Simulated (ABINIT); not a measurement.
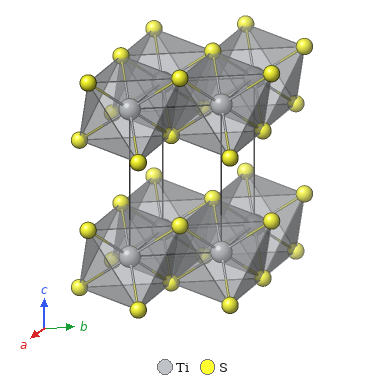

System: TiS₂, space group P-3m1 (No. 164). The picture shows the conventional cell.

Input of the run:
```
# Datasets: one volume each
ndtset 7
getwfk -1
scalecart1 3*0.9795861087
scalecart2 3*0.9864848297
scalecart3 3*0.9932883884
scalecart4 3*1.0000000000
scalecart5 3*1.0066227096
scalecart6 3*1.0131594038
scalecart7 3*1.0196128224

# Pseudopotentials
pp_dirpath "./"
pseudos "Ti.LDA_PW-JTH.xml, S.LDA_PW-JTH.xml"

# Structure
acell 3*1.0 Angstrom
rprim
     3.4120000000     0.0000000000     0.0000000000
    -1.7060000000     2.9548786777     0.0000000000
     0.0000000000     0.0000000000     5.6950000000
ntypat 2
znucl 22 16
natom 3
typat 1 2 2
xred
     0.0000000000     0.0000000000     0.0000000000
     0.6666666667     0.3333333333     0.7500000000
     0.3333333333     0.6666666667     0.2500000000

# Plane-wave basis
ecut 15.0
pawecutdg 30.0

# k points
kptopt 1
ngkpt 9 9 5
nshiftk 1
shiftk 0.0 0.0 0.0

# Exchange and correlation
ixc 7

# Bands and occupations
nband 16
occopt 3
tsmear 0.05 eV

# SCF cycle
nstep 100
tolvrs 1.0e-9

# Output
iomode 3
prtwf 1
prtden 0
prteig 0
prtebands 0
```

Launched with:
```bash
abinit run.abi > log 2>&1
```

How it was computed, with ABINIT 10.8.3: plane-wave DFT, no spin polarisation; energies at scaled volumes of the given cell, shape and fractions fixed, counted from the fit's minimum, third-order Birch-Murnaghan fit. Level: LDA.

```csv
setting,value
k mesh,9×9×5
occupations,Fermi–Dirac
smearing width,0.05 eV
potentials,JTH PAW LDA v2.0
wave cutoff,408.2 eV
program settings,ecut fine grid 816.342 eV
```

Predict the energy against volume. The volume takes the values 17.99, 18.37, 18.76, 19.14, 19.52, 19.90, 20.29 Å³/atom.

A third-order Birch–Murnaghan fit gives V0 = 18.02 Å³/atom, B0 = 115 GPa and B′ = 4.6. The energy rises from −0.02 meV/atom at volume 17.99 Å³/atom to 82.31 meV/atom at 20.29 Å³/atom.

| volume (Å³/atom) | energy (meV/atom) |
| --- | --- |
| 17.99 | −0.02 |
| 18.37 | 2.53 |
| 18.76 | 10.11 |
| 19.14 | 22.30 |
| 19.52 | 38.96 |
| 19.90 | 58.98 |
| 20.29 | 82.31 |

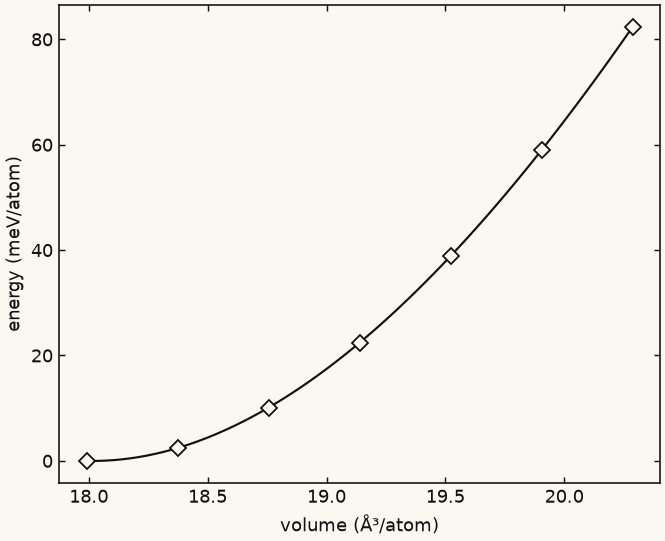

Keep in mind: the fit and the printed pressures don't fully agree, or the minimum lies near the end of the range; pressures at fixed basis lie under the slope of the energies; the cutoff is too low for a sound stress, which is left out; shape and atomic fractions are frozen while scaling, which makes layered, chain and framework solids too stiff.

Timing: the LDA equation of state behind this (3 atoms in its input) took 3.1 min (wall time) on one thread of Arm Neoverse V1. The host was shared, so the time is rough.
